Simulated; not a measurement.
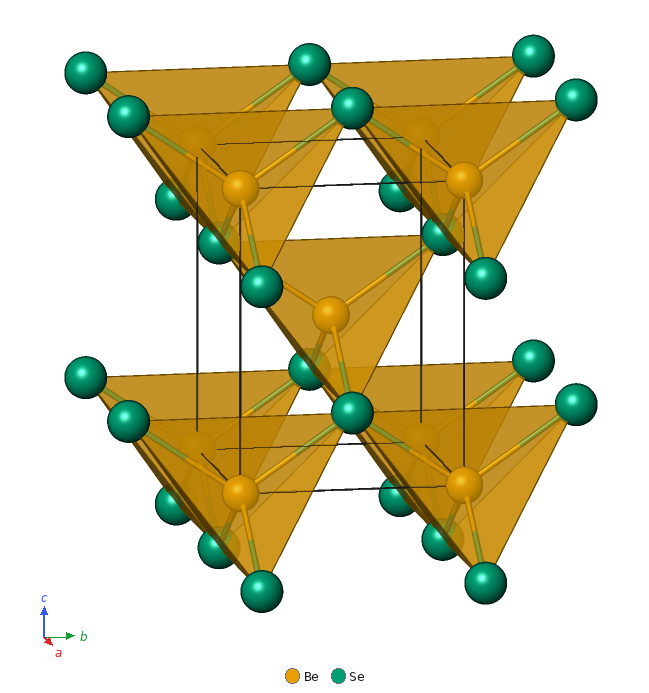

Polyhedral drawing of the structure, looking slightly off an axis. The conventional unit cell is drawn as a box. Some atoms of the next cells are drawn as well.

BeSe, space group I-4m2 (No. 119), a = 3.650 Å, b = 3.650 Å, c = 4.978 Å, α = 90.00°, β = 90.00°, γ = 90.00°. Its origin is a structure based on an entry of the Crystallography Open Database. The cell was then strained or its atoms displaced on purpose. It was run through an electronic-structure code as a DFT input.

This one geometry was computed with an electronic-structure code (DFT, plane waves, PAW) at three levels of theory: PBE, r2SCAN and HSE06. It was relaxed with r2SCAN and then strained.

How does the band gap change with the level of theory?

Answer. PBE: a gap of 2.28 eV, indirect; r2SCAN: a gap of 2.74 eV, indirect; HSE06: a gap of 3.10 eV, indirect.

Collect the results in a table.

Answer.
| level | cutoff (eV) | k-mesh of the run's cell | gap (eV) | pressure (GPa) |
| --- | --- | --- | --- | --- |
| PBE | 420 | 8×8×8 | 2.28 | 3.7 |
| r2SCAN | 500 | 8×8×8 | 2.74 | 3.1 |
| HSE06 | 420 | 6×6×6 | 3.10 | 2.4 |

Gaps are taken on the k-mesh, the band path or extra points of each run.

Wall time of the runs with 2 atoms in the input: PBE single point, 0.97 s; r2SCAN single point, 2 s; HSE06 single point, 19 s. They ran on 4 threads of Arm Neoverse V2. This isn't a like-for-like benchmark. The hosts were shared, so the times are rough. The program was a development build.
